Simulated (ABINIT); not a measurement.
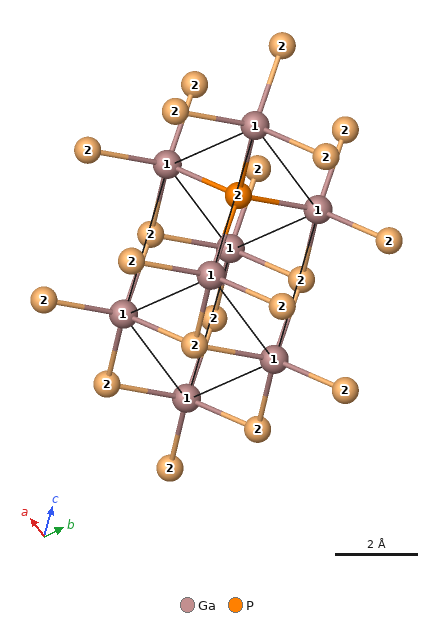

Fig. 1: The input geometry (ball-and-stick view of the cell of the calculation, seen at an oblique angle; neighbours outside the cell are drawn fainter; atoms are numbered from 1 in the order of the input).

**GaP: single-point calculation**

System: GaP (2 atoms in the cell).
Method: Kohn-Sham DFT of a periodic cell, PBEsol, JTH PAW PBE v2.0, no spin polarisation (ABINIT 10.8.3).

The structure derives from an entry of the Crystallography Open Database.

Log:
```
.Version 10.8.3 of ABINIT
 Symmetries : space group P1 (#  1); Bravais aP (primitive triclinic)
================================================================================
 Values of the parameters that define the memory need of the present run
     intxc =       0    ionmov =       0      iscf =      17    lmnmax =      18
     lnmax =       6     mgfft =      30  mpssoang =       3    mqgrid =    3001
     natom =       2  nloc_mem =       2    nspden =       1   nspinor =       1
    nsppol =       1      nsym =       1    n1xccc =       1    ntypat =       2
    occopt =       7   xclevel =       2
       mpw =        1185          nfft =       27000          nkpt =         260
 PAW method is used; the additional fine FFT grid is defined by:
   mgfftf=        45    nfftf =     91125
================================================================================
================================================================================

--------------------------------------------------------------------------------
------------- Echo of variables that govern the present computation ------------
--------------------------------------------------------------------------------
 -outvars: echo values of preprocessed input variables --------
            acell      1.8897261259E+00  1.8897261259E+00  1.8897261259E+00 Bohr
              amu      6.97230000E+01  3.09737620E+01
          chkprim           0
      chksymtnons           0
             ecut      2.00000000E+01 Hartree
                       outvar_i_n : Printing only first  50 k-points.
              ixc     -116133
                       outvar_i_n : Printing only first  50 k-points.
         kptrlatt        8    0    0      0    8    0      0    0    8
          kptrlen      5.82653287E+01
            natom           2
            nband          13
            ngfft          30      30      30
          ngfftdg          45      45      45
             nkpt         260
            nstep         100
             nsym           1
           ntypat           2
                       prtocc : prtvol=0, do not print more k-points.
           occopt           7
        pawecutdg      4.00000000E+01 Hartree
         pawxcdev           0
           prtden           0
        prtebands           0
           prteig           0
            prtwf           0
            rprim      0.0000000000E+00  2.7252500000E+00  2.7252500000E+00
                       2.7252500000E+00  0.0000000000E+00  2.7252500000E+00
                       2.7252500000E+00  2.7252500000E+00  0.0000000000E+00
          spgroup           1
           tolsym      1.00000000E-06
           tolvrs      1.00000000E-09
           tsmear      3.67493222E-03 Hartree
            typat      1  2
           useylm           1
                       outvars : Printing only first  50 k-points.
           xangst      4.5893210000E-03  4.3661230250E-02 -4.6626302250E-02
                       4.0877169355E+00  4.0890686595E+00  4.0735728880E+00
            xcart      8.6725597939E-03  8.2507767493E-02 -8.8110941516E-02
                       7.7246654883E+00  7.7272198765E+00  7.6979371122E+00
             xred     -1.3860000000E-03 -1.5723000000E-02  1.7407000000E-02
                       7.4762400000E-01  7.4712800000E-01  7.5281400000E-01
            znucl       31.00000   15.00000

================================================================================

 chkinp: Checking input parameters for consistency.

================================================================================
== DATASET  1 ==================================================================

--- !DatasetInfo
iteration_state: {dtset: 1, }
dimensions: {natom: 2, nkpt: 260, mband: 13, nsppol: 1, nspinor: 1, nspden: 1, mpw: 1185, }
cutoff_energies: {ecut:  20.0, pawecutdg:  40.0, }
electrons: {nelect:   1.80000000E+01, charge:   0.00000000E+00, occopt:   7.00000000E+00, tsmear:   3.67493222E-03, }
meta: {optdriver: 0, ionmov: 0, optcell: 0, iscf: 17, paral_kgb: 0, }
...

 Real(R)+Recip(G) space primitive vectors, cartesian coordinates (Bohr,Bohr^-1):
 R(1)=  0.0000000  5.1499761  5.1499761  G(1)= -0.0970878  0.0970878  0.0970878
 R(2)=  5.1499761  0.0000000  5.1499761  G(2)=  0.0970878 -0.0970878  0.0970878
 R(3)=  5.1499761  5.1499761  0.0000000  G(3)=  0.0970878  0.0970878 -0.0970878
 Unit cell volume ucvol=  2.7317795E+02 bohr^3
 Angles (23,13,12)=  6.00000000E+01  6.00000000E+01  6.00000000E+01 degrees

 Coarse grid specifications (used for wave-functions):

 getcut: wavevector=  0.0000  0.0000  0.0000  ngfft=  30  30  30
         ecut(hartree)=     20.000   => boxcut(ratio)=   2.04834

 Fine grid specifications (used for densities):

 getcut: wavevector=  0.0000  0.0000  0.0000  ngfft=  45  45  45
         ecut(hartree)=     40.000   => boxcut(ratio)=   2.12196

--- Pseudopotential description ------------------------------------------------
- pspini: atom type   1  psp file is ./Ga.GGA_PBE-JTH.xml
 Pseudopotential format is: paw10
 basis_size (lnmax)=  6 (lmn_size= 18), orbitals=   0   0   1   1   2   2
 Spheres core radius: rc_sph= 2.10359248
 Shapefunction is BESSEL type: shapef(r,l)=aa(1,l)*jl(q(1,l)*r)+aa(2,l)*jl(q(2,l)*r)
 Radius for shape functions =  1.80829011
 Compensation charge density is not taken into account in XC energy/potential

- pspini: atom type   2  psp file is ./P.GGA_PBE-JTH.xml
 Pseudopotential format is: paw10
 basis_size (lnmax)=  4 (lmn_size=  8), orbitals=   0   0   1   1
 Spheres core radius: rc_sph= 1.60765221
 Shapefunction is SIN type: shapef(r)=[sin(pi*r/rshp)/(pi*r/rshp)]**2
 Radius for shape functions =  1.60765221
 Compensation charge density is not taken into account in XC energy/potential

   4.33120550E+02                                ecore*ucvol(ha*bohr**3)
--------------------------------------------------------------------------------

================================================================================

--- !BeginCycle
iteration_state: {dtset: 1, }
solver: {iscf: 17, nstep: 100, nline: 4, wfoptalg: 10, }
tolerances: {tolvrs: 1.00E-09, }
...

     iter   Etot(hartree)      deltaE(h)  residm     nres2
 ETOT  1  -85.694061068434    -8.569E+01 1.793E-01 3.747E+00
 ETOT  2  -85.746880138129    -5.282E-02 2.523E-02 4.274E-01
 ETOT  3  -85.746311633843     5.685E-04 8.979E-04 4.764E-02
 ETOT  4  -85.746273150665     3.848E-05 9.207E-04 5.269E-03
 ETOT  5  -85.746283111174    -9.961E-06 5.891E-04 1.159E-03
 ETOT  6  -85.746294483458    -1.137E-05 2.928E-04 1.347E-04
 ETOT  7  -85.746294318779     1.647E-07 1.448E-04 9.941E-06
 ETOT  8  -85.746294353754    -3.498E-08 6.014E-05 3.603E-07
 ETOT  9  -85.746294354411    -6.576E-10 2.837E-05 6.100E-08
 ETOT 10  -85.746294354595    -1.835E-10 1.139E-05 7.503E-09
 ETOT 11  -85.746294354592     2.998E-12 5.347E-06 7.729E-10

 At SCF step   11       nres2   =  7.73E-10 < tolvrs=  1.00E-09 =>converged.

 Cartesian components of stress tensor (hartree/bohr^3)
  sigma(1 1)=  9.75667862E-06  sigma(3 2)=  9.01316384E-06
  sigma(2 2)=  1.24330599E-05  sigma(3 1)=  4.36375308E-05
  sigma(3 3)=  1.13079306E-05  sigma(2 1)= -3.35056213E-05

--- !ResultsGS
iteration_state: {dtset: 1, }
comment   : Summary of ground state results
lattice_vectors:
- [  0.0000000,   5.1499761,   5.1499761, ]
- [  5.1499761,   0.0000000,   5.1499761, ]
- [  5.1499761,   5.1499761,   0.0000000, ]
lattice_lengths: [   7.28317,    7.28317,    7.28317, ]
lattice_angles: [ 60.000,  60.000,  60.000, ] # degrees, (23, 13, 12)
lattice_volume:   2.7317795E+02
convergence: {deltae:  2.998E-12, res2:  7.729E-10, residm:  5.347E-06, diffor: null, }
etotal    :  -8.57462944E+01
entropy   :   0.00000000E+00
fermie    :   2.17120984E-01
cartesian_stress_tensor: # hartree/bohr^3
- [  9.75667862E-06,  -3.35056213E-05,   4.36375308E-05, ]
- [ -3.35056213E-05,   1.24330599E-05,   9.01316384E-06, ]
- [  4.36375308E-05,   9.01316384E-06,   1.13079306E-05, ]
pressure_GPa:  -3.2851E-01
xred      :
- [ -1.3860E-03,  -1.5723E-02,   1.7407E-02, Ga]
- [  7.4762E-01,   7.4713E-01,   7.5281E-01,  P]
cartesian_forces: # hartree/bohr
- [ -1.73127067E-03,  -8.30508573E-03,   6.38359943E-03, ]
- [  1.73127067E-03,   8.30508573E-03,  -6.38359943E-03, ]
force_length_stats: {min:   1.06170659E-02, max:   1.06170659E-02, mean:   1.06170659E-02, }
...

 Integrated electronic density in atomic spheres:
 ------------------------------------------------
 Atom  Sphere_radius  Integrated_density
    1        2.10359         11.09055380
    2        1.60765          1.57468223

================================================================================

 ----iterations are completed or convergence reached----

 Mean square residual over all n,k,spin=   25.727E-10; max=  53.472E-07
 reduced coordinates (array xred) for    2 atoms
      -0.001386000000     -0.015723000000      0.017407000000
       0.747624000000      0.747128000000      0.752814000000
 rms dE/dt=  3.3384E-02; max dE/dt=  5.1706E-02; dE/dt below (all hartree)
    1       0.009895678155     -0.023995968155      0.051705598369
    2      -0.009895538989      0.023922795840     -0.051668393315

 cartesian coordinates (angstrom) at end:
    1      0.00458932100000     0.04366123025000    -0.04662630225000
    2      4.08771693550000     4.08906865950000     4.07357288800000

 cartesian forces (hartree/bohr) at end:
    1     -0.00173127067396    -0.00830508572669     0.00638359942613
    2      0.00173127067396     0.00830508572669    -0.00638359942613
 frms,max,avg= 6.1297659E-03 8.3050857E-03   1.753E-06 -5.365E-06  5.351E-06 h/b

 cartesian forces (eV/Angstrom) at end:
    1     -0.08902551747656    -0.42706467892440     0.32825788065477
    2      0.08902551747656     0.42706467892440    -0.32825788065477
 frms,max,avg= 3.1520523E-01 4.2706468E-01   9.013E-05 -2.759E-04  2.752E-04 e/A
 length scales=  1.889726125908  1.889726125908  1.889726125908 bohr
              =  1.000000000000  1.000000000000  1.000000000000 angstroms
 Fermi (or HOMO) energy (hartree) =   0.21712   Average Vxc (hartree)=  -0.34919
 Eigenvalues (hartree) for nkpt= 260  k points:
 kpt#   1, nband= 13, wtk=  0.00195, kpt=  0.0000  0.0000  0.0000 (reduced coord)
  -0.34901   -0.34859   -0.34840   -0.34500   -0.34500   -0.27475    0.17914    0.18620
   0.19107    0.24958    0.32313    0.32549    0.32991
      occupation numbers for kpt#   1
   2.00000    2.00000    2.00000    2.00000    2.00000    2.00000    2.00000    2.00000
   2.00000    0.00000    0.00000    0.00000    0.00000
 prteigrs : prtvol=0 or 1, do not print more k-points.

--- !EnergyTerms
iteration_state     : {dtset: 1, }
comment             : Components of total free energy in Hartree
kinetic             :  7.44471438956270E+00
hartree             :  2.76936851129659E+01
xc                  : -3.85016526517534E+00
Ewald energy        : -4.82336237623204E+01
psp_core            :  1.58548868667935E+00
local_psp           : -7.21162072850617E+01
PAW spherical_terms :  1.72981262597776E+00
internal            : -8.57462954973717E+01
'-kT*entropy'       : -6.67701743582922E-18
total_energy        : -8.57462954973717E+01
total_energy_eV     : -2.33327556594100E+03
...

--- !EnergyTermsDC
iteration_state     : {dtset: 1, }
comment             : '"Double-counting" decomposition of free energy'
band_energy         : -3.49793513398857E+00
Ewald energy        : -4.82336237623204E+01
psp_core            :  1.58548868667935E+00
xc_dc               : -2.70941472114581E+01
PAW spherical_terms : -8.50607693350418E+00
internal            : -8.57462943545919E+01
'-kT*entropy'       : -6.67701743582922E-18
total_energy_dc     : -8.57462943545919E+01
total_energy_dc_eV  : -2.33327553484438E+03
...

--- !EnergyTermsWithPAWCore
iteration_state     : {dtset: 1, }
comment             : 'Components of total free energy, including PAW core contributions'
Total energy        : -2.28413551344097E+03
Total energy DC     : -2.28413551229819E+03
Total energy (eV)   : -6.21544936944043E+04
Total energy DC (eV): -6.21544936633077E+04
...

 Cartesian components of stress tensor (hartree/bohr^3)
  sigma(1 1)=  9.75667862E-06  sigma(3 2)=  9.01316384E-06
  sigma(2 2)=  1.24330599E-05  sigma(3 1)=  4.36375308E-05
  sigma(3 3)=  1.13079306E-05  sigma(2 1)= -3.35056213E-05

-Cartesian components of stress tensor (GPa)         [Pressure= -3.2851E-01 GPa]
- sigma(1 1)=  2.87051395E-01  sigma(3 2)=  2.65176435E-01
- sigma(2 2)=  3.65793251E-01  sigma(3 1)=  1.28386048E+00
- sigma(3 3)=  3.32690804E-01  sigma(2 1)= -9.85769412E-01

== END DATASET(S) ==============================================================
================================================================================

 -outvars: echo values of variables after computation  --------
            acell      1.8897261259E+00  1.8897261259E+00  1.8897261259E+00 Bohr
           etotal     -8.5746294355E+01
            fcart     -1.7312706740E-03 -8.3050857267E-03  6.3835994261E-03
                       1.7312706740E-03  8.3050857267E-03 -6.3835994261E-03
            rprim      0.0000000000E+00  2.7252500000E+00  2.7252500000E+00
                       2.7252500000E+00  0.0000000000E+00  2.7252500000E+00
                       2.7252500000E+00  2.7252500000E+00  0.0000000000E+00
           strten      9.7566786155E-06  1.2433059909E-05  1.1307930595E-05
                       9.0131638432E-06  4.3637530777E-05 -3.3505621286E-05
           xangst      4.5893210000E-03  4.3661230250E-02 -4.6626302250E-02
                       4.0877169355E+00  4.0890686595E+00  4.0735728880E+00
             xred     -1.3860000000E-03 -1.5723000000E-02  1.7407000000E-02
                       7.4762400000E-01  7.4712800000E-01  7.5281400000E-01
 Calculation completed.
```

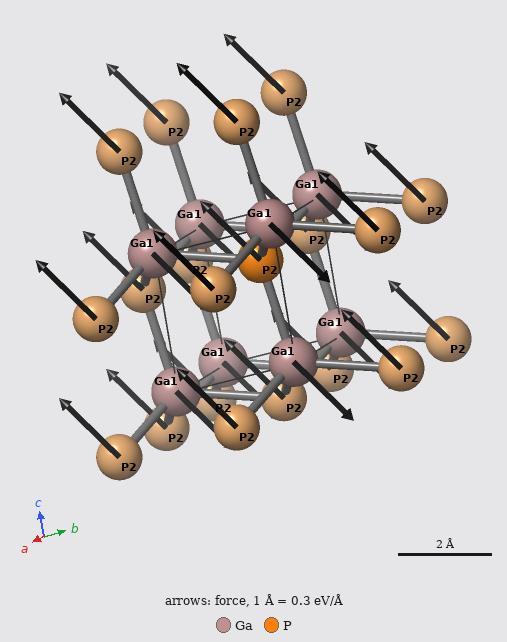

Fig. 2: Forces on the atoms as black arrows (ball-and-stick view of the cell of the calculation, seen slightly off an axis; neighbours outside the cell are drawn fainter; atoms are numbered from 1 in the order of the input). The largest act on Ga1 (0.55 eV/Å); P2 (0.55 eV/Å). The geometry is not a stationary point of this energy.

The run was set up as follows.

Input:
```
# Pseudopotentials
pp_dirpath "./"
pseudos "Ga.GGA_PBE-JTH.xml, P.GGA_PBE-JTH.xml"

# Structure
acell 3*1.0 Angstrom
rprim
     0.0000000000     2.7252500000     2.7252500000
     2.7252500000     0.0000000000     2.7252500000
     2.7252500000     2.7252500000     0.0000000000
ntypat 2
znucl 31 15
natom 2
typat 1 2
xred
    -0.0013860000    -0.0157230000     0.0174070000
     0.7476240000     0.7471280000     0.7528140000
chkprim 0
chksymtnons 0
tolsym 1.0e-6

# Plane-wave basis
ecut 20.0
pawecutdg 40.0
pawxcdev 0

# k points
kptopt 1
ngkpt 8 8 8
nshiftk 1
shiftk 0.0 0.0 0.0

# Exchange and correlation
ixc -116133

# Bands and occupations
nband 13
occopt 7
tsmear 0.1 eV

# SCF cycle
nstep 100
tolvrs 1.0e-9

# Output
iomode 3
prtwf 0
prtden 0
prteig 0
prtebands 0
```

Launch command:
```bash
abinit run.abi > log 2>&1
```

Key numbers:

```tsv
quantity	value
outcome	converged
space group (tolerance 0.01 Å)	P1 (1)
electrons treated	18
free energy	−2333.2755 eV
Fermi energy	5.908 eV
gap on the k-point mesh	1.32 eV
pressure	−0.33 GPa
largest force (length of the vector)	0.546 eV/Å
hardware	1 thread of Arm Neoverse V1, 24 GiB of memory available, shared host
wall time	2 min
peak memory	0.24 GiB
```
